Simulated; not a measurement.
AlN

```xyz
24
Lattice="-4.3680 2.1840 2.1840 0.0000 -2.1840 2.1840 9.4641 8.3719 8.3719" Properties=species:S:1:pos:R:3 pbc="T T T"
Al   -3.0943    1.2737    3.4577
Al   -0.9103    1.2737    1.2737
Al    5.6417    7.8257   10.0097
Al    7.8257    7.8257    7.8257
Al   -0.9103    3.4577    3.4577
Al    1.2737    1.2737    3.4577
Al    1.2737    5.6417    7.8257
Al    3.4577    5.6417    5.6417
Al    1.2737    3.4577    5.6417
Al    3.4577    3.4577    3.4577
Al    3.4577    7.8257    7.8257
Al    5.6417    5.6417    7.8257
N     0.1817    4.5497    6.7337
N     2.3657    4.5497    4.5497
N     0.1817    2.3657    4.5497
N     2.3657    2.3657    2.3657
N     2.3657    6.7337    6.7337
N     4.5496    4.5497    6.7337
N     4.5497    8.9177   11.1017
N     6.7337    8.9177    8.9177
N     4.5497    6.7337    8.9177
N     6.7337    6.7337    6.7337
N    -2.0023    2.3657    2.3657
N     0.1817    0.1817    2.3657
```

Space group Cm; a cell that goes back to a database of computed crystals (as listed there, or changed since), not necessarily the ambient phase; not relaxed (largest force 1.8 eV/Å).

All numbers below come from DFT r2SCAN, scalar-relativistic, plane waves, PAW.

Core electrons are frozen (PAW), and the valence fields are smoothed inside the atomic spheres.

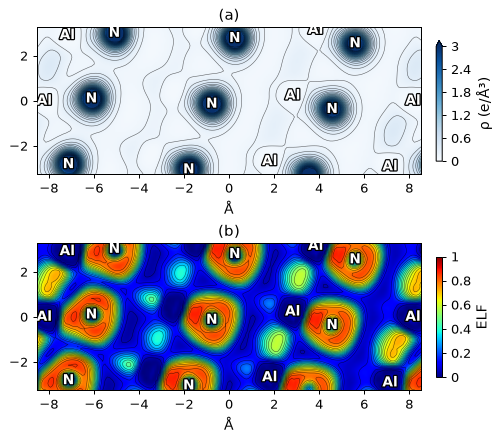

Figure 1. (a) valence pseudo-density; (b) electron localisation function on the (111) plane of the conventional cell.

Describe what can be read from this map.

Answer. The plane passes through Al and N nuclei. Atoms just off the plane (Al, 0.3 Å away) can leave unmarked features too. Al–N (1.89 Å): ρ at the midpoint is about 0.69 e/Å³; the ELF peaks at about 0.90 between the atoms; a polar covalent bond. Al–N (2.09 Å): ρ at the midpoint is about 0.49 e/Å³; the ELF peaks at about 0.85 in the valence shell of N, 0.8 Å from its nucleus, and is about 0.85 at the midpoint. Between the atoms the lowest density in this plane is 0.06 e/Å³.

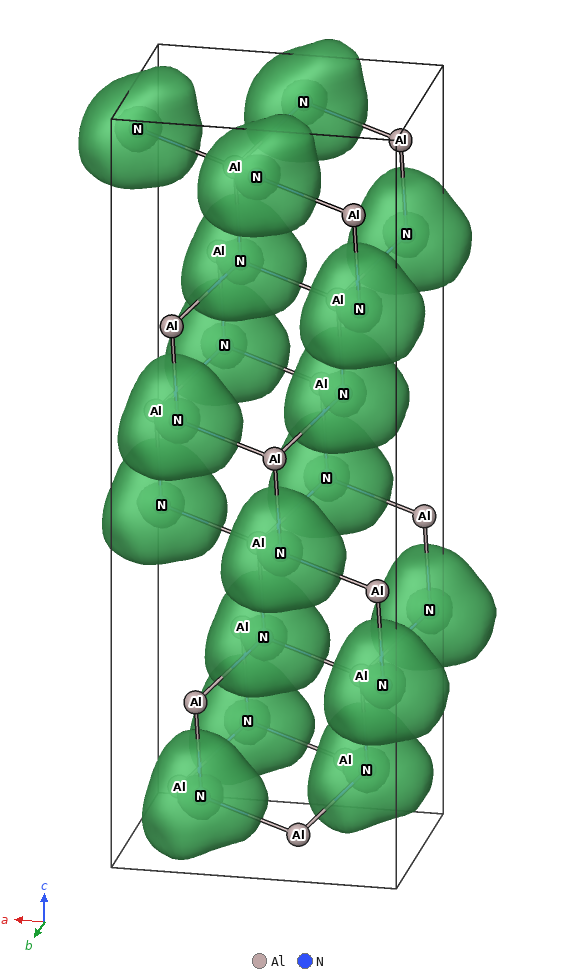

Figure 2. Isosurface of the electron localisation function at 0.65 (green), seen at an oblique angle. Only the valence region is drawn (cores and ρ < 0.01 e/Å³ removed). Sticks mark near contacts.

Identify the bonds, lone pairs and shells in this picture.

Answer. The ELF exceeds this value in twelve regions on N in which the atom's valence shell and bonds are merged, counted in one cell of 24 atoms. Any copies at cell faces, edges or corners count once.

Metal or insulator at this level of theory?

Answer. It is gapped, with a Kohn–Sham gap of 3.4 eV on the k-point mesh (the band edges may lie off the mesh, which would make the gap smaller).

The r2SCAN single point behind this (12 atoms in its input) took 18 s on 2 threads of Arm Neoverse V2, with a peak memory of 0.65 GiB. Launch command: `dft run input.yaml --threads 2 --pin off --max-ram 5120MiB --backend cpu --events-out ev --progress --plain --runs-dir out`. The host was shared with other jobs. The program was a development build.
